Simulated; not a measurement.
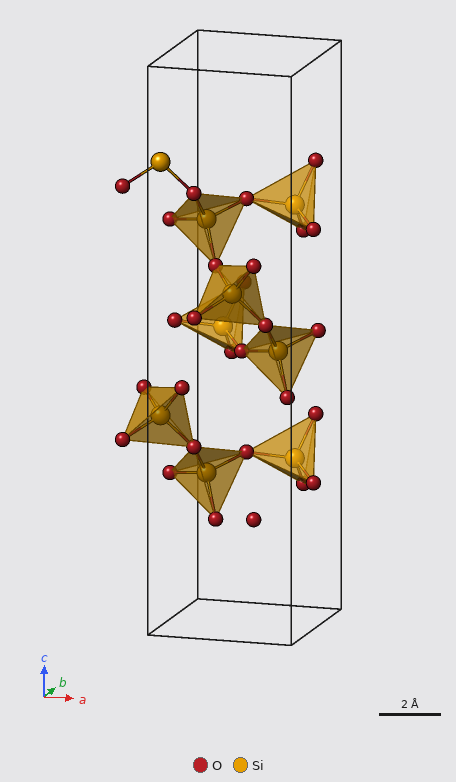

Fig. 1: The input geometry (polyhedral view of the cell of the calculation, with the vacuum cut short, seen slightly off an axis; polyhedra are completed across the faces of the cell). An atom can appear more than once, as a periodic image.

Run report: SiO₂, single-point calculation (part 1 of 2)

- system: SiO₂ (slab, 27 atoms in the cell)
- method: DFT, r2SCAN, plane waves, PAW, no spin polarisation

The structure derives from an entry of the Crystallography Open Database.

The input:
```yaml
crystal:
  lattice:
    - [4.9475710968, 0.0, 0.0]
    - [-0.0001015997, 5.4404978894, 0.0]
    - [0.0, 0.0, 27.2307547544]
  atoms:
    - { symbol: O, position: [0.3398084448, 0.3812055348, 0.2754238752] }
    - { symbol: O, position: [0.7210617297, 0.0479011984, 0.2945551439] }
    - { symbol: O, position: [0.939268166, 0.6187992047, 0.3174391613] }
    - { symbol: Si, position: [0.2351845651, 0.5000039941, 0.3265318715] }
    - { symbol: Si, position: [0.7351954077, 0.8333371147, 0.3358830264] }
    - { symbol: O, position: [0.4392681394, 0.7145465067, 0.3449720932] }
    - { symbol: O, position: [0.2210330133, 0.285464707, 0.367864201] }
    - { symbol: O, position: [0.8398223383, 0.9521083269, 0.3869940998] }
    - { symbol: Si, position: [0.0297415833, 0.166675876, 0.409882686] }
    - { symbol: O, position: [0.8397901258, 0.3812140259, 0.4327705946] }
    - { symbol: O, position: [0.2210434107, 0.0479096895, 0.4519018633] }
    - { symbol: O, position: [0.439249847, 0.6188076957, 0.4747858807] }
    - { symbol: Si, position: [0.7351662461, 0.5000124851, 0.4838785909] }
    - { symbol: Si, position: [0.2351770887, 0.8333456057, 0.4932297458] }
    - { symbol: O, position: [0.9392498203, 0.7145549978, 0.5023188125] }
    - { symbol: O, position: [0.7210146943, 0.285473198, 0.5252109204] }
    - { symbol: O, position: [0.3398040193, 0.9521168179, 0.5443408191] }
    - { symbol: Si, position: [0.5297232642, 0.1666843671, 0.5672294054] }
    - { symbol: O, position: [0.3397718068, 0.3812225169, 0.590117314] }
    - { symbol: O, position: [0.7210250916, 0.0479181805, 0.6092485826] }
    - { symbol: O, position: [0.939231528, 0.6188161868, 0.6321326001] }
    - { symbol: Si, position: [0.2351479271, 0.5000209762, 0.6412253102] }
    - { symbol: Si, position: [0.7351587697, 0.8333540968, 0.6505764652] }
    - { symbol: O, position: [0.4392315013, 0.7145634888, 0.6596655319] }
    - { symbol: O, position: [0.2209963752, 0.2854816891, 0.6825576398] }
    - { symbol: O, position: [0.8397857002, 0.952125309, 0.7016875385] }
    - { symbol: Si, position: [0.0297049452, 0.1666928581, 0.7245761248] }
basis:
  ecutwfc: 420
kpoints:
  mp_grid: { grid: [6, 5, 1] }
hamiltonian:
  xc: r2scan
scf:
  occupations: { method: gaussian, width: 0.05 }
output:
  forces: true
  eigenvalues: true
  stress: true
efield:
  axis: 3
  dipole_correction: true
  ramp_width: 0.04
```

Run on 4 threads of Intel Xeon (Granite Rapids), 32 GiB of memory available, shared host.

Command:
```bash
dft run input.yaml --threads 4 --pin off --max-ram 10240MiB --backend cpu --events-out ev --progress --plain --runs-dir out
```

What the program printed:
```
Warning: basis.ecutwfc = 420 eV is below the records' recommended 500 eV, and the density's cutoff is lower with it unless basis.ecutrho_ratio is high enough to keep the records' density cutoff: compare with a run at a higher cutoff
Engine: dft, x86_64-unknown-linux-gnu
Pseudopotentials: kind: paw
Pseudopotential: O, paw, valence charge 6, recommended cutoff 500 eV (meta_gga), O.paw
Pseudopotential: Si, paw, valence charge 4, recommended cutoff 500 eV (meta_gga), Si.paw
Functional definition: r2SCAN
  parameter k0 = 0.174
  parameter k1 = 0.065
  parameter a1 = 4.9479
  exchange = r2scan_x(k0 = k0, k1 = k1, a1 = a1)
  correlation = r2scan_c
Crystal: 27 atoms, lattice volume = 732.977 Å³
Basis set: ecut = 420 eV, 14301 PW (Γ), exchange–correlation on 144×160×768 points (64 copies of the dense FFT grid, shifted against one another)
Bands: 99, of which v1, the nominal top of the filled ones, is band 72 counted from 1 (71 counted from 0)
Symmetry: 1 space group operations
Space group: P1 (ITA 1), of the structure as read, at distance tolerance 9.0e-5 Å
k-points: 16 of 30 (time reversal used)
Non-local potential: O, projectors of the file, l = 0: 2, l = 1: 2, l = 2: 1
Non-local potential: Si, projectors of the file, l = 0: 2, l = 1: 2, l = 2: 2
PAW form: soft (Blöchl's): semilocal exchange-correlation on the pseudo side does not see the compensation charge
PAW frozen core: O, regenerated for the run's functional (the file was generated under x = pbe(κ = 0.804, μ = 0.2195149727645171), c = pbe(β = 0.06672455060314922))
PAW frozen core: Si, regenerated for the run's functional (the file was generated under x = pbe(κ = 0.804, μ = 0.2195149727645171), c = pbe(β = 0.06672455060314922))
PAW one-centre angular grid: O, 302 points (default); XC on 160 Gauss nodes
PAW one-centre angular grid: Si, 302 points (default); XC on 160 Gauss nodes
Initial density: superposition of atomic densities (neutral atoms: chi_scale 0, normalization atom), corrected by the library's trained network
Initial wavefunctions: pseudopotential atomic-orbital guess
Functional: x = r2scan, c = r2scan; τ floored in thin density (d = 2e-4 eV/Å³)
SCF iter   1: F=—  HF=-16008.311881 eV  |F-HF|=—  |Δ(HF+E_count)|=         —  Δρ=1.50e-2  dr2=1.09e0  dr2_τ=2.20e0  ethr=1.77e-3  p=0.633 e·Å  D=1.56e-1 V/Å  ΔV_dip=-4.26 eV  dr2_dipole=2.05e-1  V_vac-E_F(+/−)=5.62/9.87 eV  ⟨swp⟩=7.3  Hψ=8209  notcnv=0  defer=290
efield: sawtooth ramp at fractional position 0.9800 (placed from the atoms, in the widest stretch of the axis that holds none; the zero of the levels goes with the place), width 0.0400; the density the first Hamiltonian is built on has a dipole p = 0.633 e·Å; the dipole correction subtracts the counter field D = 1.56e-1 V/Å, which shifts the + side's vacuum level by -4.26 eV against the − side's; the planar-averaged density in the ramp window peaks in size at 1.0e-5 e/Å³
preconditioner: auto → LDOS  [insulator: Δε(μ)=0.100 eV  Ē_g=16.400 eV  σ=0.050 eV  W_gap=0.83  n_scr=122 (ndim 8)  ℏωp=16.4 eV  f_vac=0.504  D(μ)=1.51/eV (n_scr^D=4)  ε∞_Penn≈2.0  β→1.0]
SCF iter   2: F=—  HF=-16016.387038 eV  |F-HF|=—  |Δ(HF+E_count)|=    8.08e0  Δρ=4.13e-2  dr2=9.58e1  dr2_τ=6.31e-1  ethr=7.59e-4  p=-0.133 e·Å  D=-3.28e-2 V/Å  ΔV_dip=0.89 eV  dr2_dipole=7.48e1  V_vac-E_F(+/−)=8.14/7.25 eV  ⟨swp⟩=4.9  Hψ=3249  notcnv=0  defer=346  recentre
preconditioner: auto → Resta (q_TF=auto, 2.080 Å⁻¹)  ε∞=1.9  [insulator: Δε(μ)=2.306 eV  Ē_g=17.079 eV  σ=0.050 eV  W_gap=1.00  n_scr=122 (ndim 8)  ℏωp=16.5 eV  f_vac=0.503  D(μ)=0.00/eV (n_scr^D=0)  ε∞_Penn≈1.9  vacuum switching on, ρ_ref=2.1e-2 e/Å³  β→0.5]
SCF iter   3: F=—  HF=-16009.028987 eV  |F-HF|=—  |Δ(HF+E_count)|=    7.36e0  Δρ=1.22e-2  dr2=8.62e-1  dr2_τ=2.26e-2  ethr=7.59e-4  p=0.697 e·Å  D=1.72e-1 V/Å  ΔV_dip=-4.68 eV  dr2_dipole=2.55e-1  V_vac-E_F(+/−)=5.18/9.86 eV  ⟨swp⟩=3.8  Hψ=2862  notcnv=0  defer=355
SCF iter   4: F=—  HF=-16008.981534 eV  |F-HF|=—  |Δ(HF+E_count)|=   4.75e-2  Δρ=1.03e-2  dr2=6.85e-1  dr2_τ=1.64e-2  ethr=5.98e-4  p=0.668 e·Å  D=1.65e-1 V/Å  ΔV_dip=-4.49 eV  dr2_dipole=2.15e-1  V_vac-E_F(+/−)=5.35/9.84 eV  ⟨swp⟩=2.6  Hψ=1883  notcnv=0  defer=348
SCF iter   5: F=—  HF=-16008.966385 eV  |F-HF|=—  |Δ(HF+E_count)|=   1.51e-2  Δρ=3.92e-3  dr2=3.59e-1  dr2_τ=7.37e-3  ethr=4.76e-4  p=0.727 e·Å  D=1.79e-1 V/Å  ΔV_dip=-4.89 eV  dr2_dipole=2.59e-1  V_vac-E_F(+/−)=4.89/9.78 eV  ⟨swp⟩=3.9  Hψ=1560  notcnv=0  defer=349
SCF iter   6: F=—  HF=-16008.879041 eV  |F-HF|=—  |Δ(HF+E_count)|=   8.73e-2  Δρ=3.31e-3  dr2=2.28e-1  dr2_τ=3.55e-3  ethr=2.50e-4  p=0.598 e·Å  D=1.48e-1 V/Å  ΔV_dip=-4.02 eV  dr2_dipole=1.53e-1  V_vac-E_F(+/−)=5.76/9.78 eV  ⟨swp⟩=2.7  Hψ=1831  notcnv=0  defer=349
SCF iter   7: F=—  HF=-16008.838682 eV  |F-HF|=—  |Δ(HF+E_count)|=   4.04e-2  Δρ=1.13e-2  dr2=7.84e0  dr2_τ=4.76e-2  ethr=1.59e-4  p=0.430 e·Å  D=1.06e-1 V/Å  ΔV_dip=-2.89 eV  dr2_dipole=6.16e0  V_vac-E_F(+/−)=6.79/9.68 eV  ⟨swp⟩=3.9  Hψ=2090  notcnv=0  defer=349  recentre
SCF iter   8: F=—  HF=-16008.829649 eV  |F-HF|=—  |Δ(HF+E_count)|=   9.03e-3  Δρ=1.82e-3  dr2=1.20e-1  dr2_τ=1.51e-3  ethr=1.59e-4  p=0.500 e·Å  D=1.23e-1 V/Å  ΔV_dip=-3.36 eV  dr2_dipole=8.97e-2  V_vac-E_F(+/−)=6.36/9.72 eV  ⟨swp⟩=2.2  Hψ=1756  notcnv=0  defer=349
SCF iter   9: F=—  HF=-16008.824003 eV  |F-HF|=—  |Δ(HF+E_count)|=   5.65e-3  Δρ=1.28e-3  dr2=1.00e-1  dr2_τ=6.00e-4  ethr=8.36e-5  p=0.484 e·Å  D=1.20e-1 V/Å  ΔV_dip=-3.26 eV  dr2_dipole=7.65e-2  V_vac-E_F(+/−)=6.45/9.70 eV  ⟨swp⟩=2.6  Hψ=1419  notcnv=0  defer=349
SCF iter  10: F=—  HF=-16008.823366 eV  |F-HF|=—  |Δ(HF+E_count)|=   6.38e-4  Δρ=1.74e-3  dr2=1.09e-1  dr2_τ=1.02e-3  ethr=6.97e-5  p=0.483 e·Å  D=1.19e-1 V/Å  ΔV_dip=-3.24 eV  dr2_dipole=8.17e-2  V_vac-E_F(+/−)=6.46/9.70 eV  ⟨swp⟩=2.0  Hψ=1261  notcnv=0  defer=349
SCF iter  11: F=—  HF=-16008.820802 eV  |F-HF|=—  |Δ(HF+E_count)|=   2.56e-3  Δρ=1.22e-3  dr2=9.56e-2  dr2_τ=5.46e-4  ethr=6.97e-5  p=0.477 e·Å  D=1.18e-1 V/Å  ΔV_dip=-3.21 eV  dr2_dipole=7.52e-2  V_vac-E_F(+/−)=6.49/9.70 eV  ⟨swp⟩=2.1  Hψ=1276  notcnv=0  defer=349
SCF iter  12: F=—  HF=-16008.810776 eV  |F-HF|=—  |Δ(HF+E_count)|=   1.00e-2  Δρ=1.03e-3  dr2=7.14e-2  dr2_τ=3.96e-4  ethr=6.64e-5  p=0.453 e·Å  D=1.12e-1 V/Å  ΔV_dip=-3.04 eV  dr2_dipole=5.64e-2  V_vac-E_F(+/−)=6.66/9.70 eV  ⟨swp⟩=2.1  Hψ=1261  notcnv=0  defer=349
SCF iter  13: F=—  HF=-16008.817636 eV  |F-HF|=—  |Δ(HF+E_count)|=   6.86e-3  Δρ=5.13e-3  dr2=1.80e0  dr2_τ=9.92e-3  ethr=4.96e-5  p=0.434 e·Å  D=1.07e-1 V/Å  ΔV_dip=-2.92 eV  dr2_dipole=1.42e0  V_vac-E_F(+/−)=6.75/9.67 eV  ⟨swp⟩=2.2  Hψ=1815  notcnv=0  defer=346  recentre
SCF iter  14: F=—  HF=-16008.810310 eV  |F-HF|=—  |Δ(HF+E_count)|=   7.33e-3  Δρ=1.77e-3  dr2=2.14e-1  dr2_τ=1.18e-3  ethr=4.96e-5  p=0.440 e·Å  D=1.09e-1 V/Å  ΔV_dip=-2.96 eV  dr2_dipole=1.69e-1  V_vac-E_F(+/−)=6.73/9.69 eV  ⟨swp⟩=1.0  Hψ=1275  notcnv=0  defer=346
SCF iter  15: F=—  HF=-16008.809007 eV  |F-HF|=—  |Δ(HF+E_count)|=   1.30e-3  Δρ=3.92e-4  dr2=8.30e-3  dr2_τ=1.38e-4  ethr=4.96e-5  p=0.446 e·Å  D=1.10e-1 V/Å  ΔV_dip=-3.00 eV  dr2_dipole=6.40e-3  V_vac-E_F(+/−)=6.70/9.70 eV  ⟨swp⟩=2.1  Hψ=1277  notcnv=0  defer=346
SCF iter  16: F=—  HF=-16008.808916 eV  |F-HF|=—  |Δ(HF+E_count)|=   9.15e-5  Δρ=9.48e-5  dr2=4.32e-4  dr2_τ=1.13e-5  ethr=5.76e-6  p=0.445 e·Å  D=1.10e-1 V/Å  ΔV_dip=-2.99 eV  dr2_dipole=3.29e-4  V_vac-E_F(+/−)=6.71/9.69 eV  ⟨swp⟩=2.0  Hψ=1270  notcnv=0  defer=346
SCF iter  17: F=—  HF=-16008.809285 eV  |F-HF|=—  |Δ(HF+E_count)|=   3.69e-4  Δρ=8.51e-4  dr2=4.88e-2  dr2_τ=2.62e-4  ethr=3.00e-7  p=0.442 e·Å  D=1.09e-1 V/Å  ΔV_dip=-2.97 eV  dr2_dipole=3.86e-2  V_vac-E_F(+/−)=6.72/9.69 eV  ⟨swp⟩=1.9  Hψ=1489  notcnv=0  defer=346
SCF iter  18: F=—  HF=-16008.808974 eV  |F-HF|=—  |Δ(HF+E_count)|=   3.11e-4  Δρ=3.45e-4  dr2=7.77e-3  dr2_τ=1.03e-5  ethr=3.00e-7  p=0.444 e·Å  D=1.10e-1 V/Å  ΔV_dip=-2.98 eV  dr2_dipole=6.13e-3  V_vac-E_F(+/−)=6.71/9.69 eV  ⟨swp⟩=2.1  Hψ=1279  notcnv=0  defer=346
SCF iter  19: F=—  HF=-16008.808914 eV  |F-HF|=—  |Δ(HF+E_count)|=   5.94e-5  Δρ=6.79e-5  dr2=3.12e-4  dr2_τ=5.83e-7  ethr=3.00e-7  p=0.445 e·Å  D=1.10e-1 V/Å  ΔV_dip=-2.99 eV  dr2_dipole=2.42e-4  V_vac-E_F(+/−)=6.71/9.69 eV  ⟨swp⟩=2.1  Hψ=1284  notcnv=0  defer=346
SCF iter  20: F=—  HF=-16008.808911 eV  |F-HF|=—  |Δ(HF+E_count)|=   3.25e-6  Δρ=2.92e-5  dr2=1.76e-5  dr2_τ=3.49e-7  ethr=2.16e-7  p=0.445 e·Å  D=1.10e-1 V/Å  ΔV_dip=-2.99 eV  dr2_dipole=1.02e-5  V_vac-E_F(+/−)=6.71/9.69 eV  ⟨swp⟩=1.4  Hψ=1246  notcnv=0  defer=346
SCF iter  21: F=—  HF=-16008.809126 eV  |F-HF|=—  |Δ(HF+E_count)|=   2.15e-4  Δρ=6.31e-5  dr2=2.55e-4  dr2_τ=1.59e-6  ethr=1.22e-8  p=0.445 e·Å  D=1.10e-1 V/Å  ΔV_dip=-2.99 eV  dr2_dipole=2.01e-4  V_vac-E_F(+/−)=6.70/9.70 eV  ⟨swp⟩=1.9  Hψ=1863  notcnv=0  defer=346
SCF iter  22: F=—  HF=-16008.809124 eV  |F-HF|=—  |Δ(HF+E_count)|=   2.51e-6  Δρ=6.33e-6  dr2=2.68e-6  dr2_τ=7.96e-9  ethr=1.22e-8  p=0.445 e·Å  D=1.10e-1 V/Å  ΔV_dip=-2.99 eV  dr2_dipole=2.11e-6  V_vac-E_F(+/−)=6.71/9.70 eV  ⟨swp⟩=1.0  Hψ=1238  notcnv=0  defer=346
SCF iter  23: F=—  HF=-16008.809124 eV  |F-HF|=—  |Δ(HF+E_count)|=   3.23e-8  Δρ=5.84e-6  dr2=1.93e-6  dr2_τ=1.46e-8  ethr=1.86e-9  p=0.445 e·Å  D=1.10e-1 V/Å  ΔV_dip=-2.99 eV  dr2_dipole=1.49e-6  V_vac-E_F(+/−)=6.71/9.70 eV  ⟨swp⟩=1.8  Hψ=1343  notcnv=0  defer=346
SCF iter  24: F=—  HF=-16008.809124 eV  |F-HF|=—  |Δ(HF+E_count)|=   1.03e-8  Δρ=4.58e-6  dr2=3.70e-7  dr2_τ=1.09e-8  ethr=1.34e-9  p=0.445 e·Å  D=1.10e-1 V/Å  ΔV_dip=-2.99 eV  dr2_dipole=1.53e-7  V_vac-E_F(+/−)=6.71/9.70 eV  ⟨swp⟩=1.1  Hψ=1239  notcnv=0  defer=346
SCF iter  25: F=-16008.809124 eV  HF=-16008.809124 eV  |F-HF|=7.98e-8  |Δ(HF+E_count)|=   9.02e-9  Δρ=1.22e-6  dr2=5.02e-8  dr2_τ=7.54e-10  ethr=6.94e-11  p=0.445 e·Å  D=1.10e-1 V/Å  ΔV_dip=-2.99 eV  dr2_dipole=3.09e-8  V_vac-E_F(+/−)=6.71/9.70 eV  ⟨swp⟩=19.9  Hψ=11113  notcnv=0
SCF 1 converged in 25 iterations: F = -16008.809124 eV  dr2 = 5.02e-8
  greatest PAW one-centre occupation: 0.886 electrons in one spin orbital (limit 2), on the O atom at site 0 (counted from 0), in its partial waves of l = 0
```
